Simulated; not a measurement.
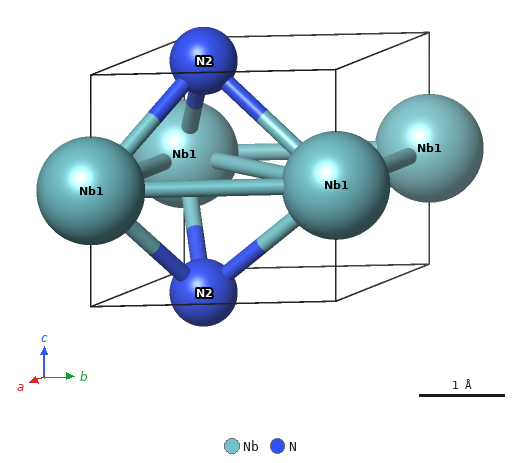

Figure 1. The structure (ball-and-stick view of the cell of the calculation, seen slightly off an axis; atoms are numbered from 1 in the order of the input). Near neighbours in the crystal (not all of them lie inside the picture): Nb has 6 N at 2.20 Å and 8 Nb at 2.79 to 2.94 Å; N has 6 Nb at 2.20 Å.

Single-point calculation, with input and output: NbN

System: NbN (P-6m2, 2 atoms in the cell).
Method: DFT PBEsol, scalar-relativistic, plane waves, PAW, no spin polarisation.

The structure derives from an entry of the Crystallography Open Database. Figures and captions count atoms from 1; the log counts them from 0 in places.

## The program's output
```
Engine: dft, aarch64-unknown-linux-gnu
Pseudopotentials: kind: paw
Pseudopotential: Nb, paw, valence charge 13, recommended cutoff 420 eV (normal), Nb.paw
Pseudopotential: N, paw, valence charge 5, recommended cutoff 420 eV (normal), N.paw
Functional definition: PBEsol
  exchange = pbesol_x
  correlation = pbesol_c
Crystal: 2 atoms, lattice volume = 20.885 Å³
Basis set: ecut = 420 eV, 405 PW (Γ), exchange–correlation on 40×40×40 points (8 copies of the dense FFT grid, shifted against one another)
Bands: 13, of which v1, the nominal top of the filled ones, is band 9 counted from 1 (8 counted from 0)
Symmetry: 12 space group operations
Space group: P-6m2 (ITA 187), of the structure as read, at distance tolerance 2.8e-5 Å
k-points: 48 of 486 (time reversal used)
Non-local potential: Nb, projectors of the file, l = 0: 3, l = 1: 2, l = 2: 2, l = 3: 1
Non-local potential: N, projectors of the file, l = 0: 2, l = 1: 2, l = 2: 1
PAW form: soft (Blöchl's): semilocal exchange-correlation on the pseudo side does not see the compensation charge
PAW frozen core: Nb, regenerated for the run's functional, and the local potential with it (the file was generated under x = pbe(κ = 0.804, μ = 0.2195149727645171), c = pbe(β = 0.06672455060314922))
PAW frozen core: N, regenerated for the run's functional, and the local potential with it (the file was generated under x = pbe(κ = 0.804, μ = 0.2195149727645171), c = pbe(β = 0.06672455060314922))
PAW one-centre angular grid: Nb, 590 points (default); XC on 64 Gauss nodes
PAW one-centre angular grid: N, 110 points (default); XC on 64 Gauss nodes
Initial density: superposition of atomic densities (neutral atoms: chi_scale 0, normalization atom), corrected by the library's trained network
Initial wavefunctions: pseudopotential atomic-orbital guess
Functional: x = pbesol(κ = 0.804, μ = 0.12345679012345678), c = pbesol(β = 0.046)
SCF iter   1: F=—  HF=-4876.560155 eV  |F-HF|=—  |Δ(HF+E_count)|=         —  Δρ=1.47e-2  dr2=3.52e-2  ethr=1.77e-3  ⟨swp⟩=5.0  Hψ=3099  notcnv=0
preconditioner: auto → none  [metal: Δε(μ)=0.028 eV  Ē_g=19.654 eV  σ=0.100 eV  W_gap=0.16  n_scr=8 (ndim 8)  ℏωp=32.5 eV  f_vac=0.000  D(μ)=0.55/eV (n_scr^D=0)  sad-step TF]
SCF iter   2: F=—  HF=-4876.556440 eV  |F-HF|=—  |Δ(HF+E_count)|=   3.72e-3  Δρ=8.72e-3  dr2=1.46e-2  ethr=1.96e-4  ⟨swp⟩=1.0  Hψ=1008  notcnv=0
SCF iter   3: F=—  HF=-4876.553794 eV  |F-HF|=—  |Δ(HF+E_count)|=   2.65e-3  Δρ=9.65e-4  dr2=1.21e-4  ethr=8.12e-5  ⟨swp⟩=2.1  Hψ=784  notcnv=0
SCF iter   4: F=—  HF=-4876.553755 eV  |F-HF|=—  |Δ(HF+E_count)|=   3.91e-5  Δρ=2.15e-4  dr2=6.08e-6  ethr=6.74e-7  ⟨swp⟩=2.0  Hψ=1047  notcnv=0
SCF iter   5: F=—  HF=-4876.553765 eV  |F-HF|=—  |Δ(HF+E_count)|=   1.03e-5  Δρ=3.43e-5  dr2=2.33e-7  ethr=3.38e-8  ⟨swp⟩=2.9  Hψ=985  notcnv=0
SCF iter   6: F=-4876.553765 eV  HF=-4876.553765 eV  |F-HF|=4.52e-9  |Δ(HF+E_count)|=   6.41e-8  Δρ=6.41e-6  dr2=6.60e-9  ethr=5.56e-10  ⟨swp⟩=5.3  Hψ=2708  notcnv=0
SCF 1 converged in 6 iterations: F = -4876.553765 eV  dr2 = 6.60e-9
  greatest PAW one-centre occupation: 0.998 electrons in one spin orbital (limit 2), on the Nb atom at site 0 (counted from 0), in its partial waves of l = 0
SCF converged after 6 iterations
Free energy (F): -4876.553765 eV
Harris-Foulkes:  -4876.553765 eV  (|F-HF|=4.52e-9)
Internal energy: -4876.551125 eV  (E = F + TS)
E sigma→0 (E₀):  -4876.552445 eV
Entropy (-TS):   -0.002640 eV (-1.320 meV/atom)
Fermi energy:    19.894578 eV
--- Per-component energies (eV) ---
  E_band       = -8.217244
  E_kinetic    = 530.019799
  E_local      = -727.349462  (includes V_loc(G=0)·N_el)
  E_nonlocal   = 165.104754
  E_hartree    = 221.418708
  E_xc         = -236.346946
  E_vxc        = -291.663548  (∫ρ·V_xc dr)
  E_paw        = -3139.655330  (= ΣΔE_a)
  E_vpaw       = -127.164270  (= ΣTr[D̂ρ^β])
  E_aug_tail   = 0.000101  (compensation charges beyond the density's cutoff)
  E_ewald      = -1689.959557
  E_core_change = 0.216808  (= ΣΔE_core)
  E_smearing   = -0.002640  (= −TS)
  E_closure    = 0.000000  (closes the sum)
  Σ components = -4876.553765   (vs F -4876.553765, Δ=0.00e0)
--- Forces (eV/Å), atoms counted from 1 ---
  atom   1  Nb    -0.00000000     0.00000000     0.00000000
  atom   2  N      0.00000000     0.00000000     0.00000000
  max |Σ_I F_I| component: 4.44e-16 eV/Å
--- Stress (GPa, compression-positive) ---
        2.465882       0.000000       0.000000
        0.000000       2.465882       0.000000
        0.000000       0.000000      19.129571
  P = ⅓ Tr σ = 8.0204 GPa (80.204 kbar)
--- Band table (eV; the first three rows and the last of 48) ---
  k-point 0: bands = ["-35.5527", "-11.1992", "-11.0811", "-11.0811", "2.9129", "15.1683", "15.1683", "15.7636", "17.5416", "23.1961", "23.2180", "23.2180", "23.4818"]
  k-point 1: bands = ["-35.5131", "-11.5910", "-11.0472", "-11.0472", "3.4783", "14.7697", "15.3909", "15.3909", "18.4860", "21.1796", "21.1796", "23.9257", "24.4423"]
  k-point 2: bands = ["-35.4326", "-12.3112", "-10.9787", "-10.9787", "4.7110", "12.7395", "15.8123", "15.8123", "19.7545", "19.7545", "21.0372", "23.5186", "23.5186"]
  k-point 47: bands = ["-35.2086", "-12.2200", "-11.7798", "-11.6724", "4.3595", "11.6225", "13.6161", "16.6022", "19.6246", "23.6992", "24.4182", "26.0932", "27.2057"]
```

This output came from the following input.

## The input
```yaml
crystal:
  lattice:
    - [2.9399979704, 0.0, 0.0]
    - [-1.4699989852, 2.5461129295, 0.0]
    - [0.0, 0.0, 2.79]
  atoms:
    - { symbol: Nb, position: [0.0, 0.0, 0.5] }
    - { symbol: "N", position: [0.6666666667, 0.3333333333, 0.0] }
basis:
  ecutwfc: 420
kpoints:
  mp_grid: { grid: [9, 9, 6] }
hamiltonian:
  xc: pbesol
scf:
  occupations: { method: gaussian, width: 0.1 }
output:
  forces: true
  stress: true
  eigenvalues: true
```

Run as:
```bash
dft run input.yaml --threads 4 --pin off --max-ram 5120MiB --backend cpu --events-out ev --progress --plain --runs-dir out
```

## Summary

```tsv
quantity	value
outcome	converged
space group (tolerance 0.01 Å)	P-6m2 (187)
electrons treated	18
free energy	−4876.5538 eV
Fermi energy	19.895 eV
gap on the k-point mesh	none (metallic)
pressure	8.02 GPa
largest force (length of the vector)	under 0.001 eV/Å
hardware	4 threads of Arm Neoverse V2, 24 GiB of memory available, shared host
peak memory	0.27 GiB
```
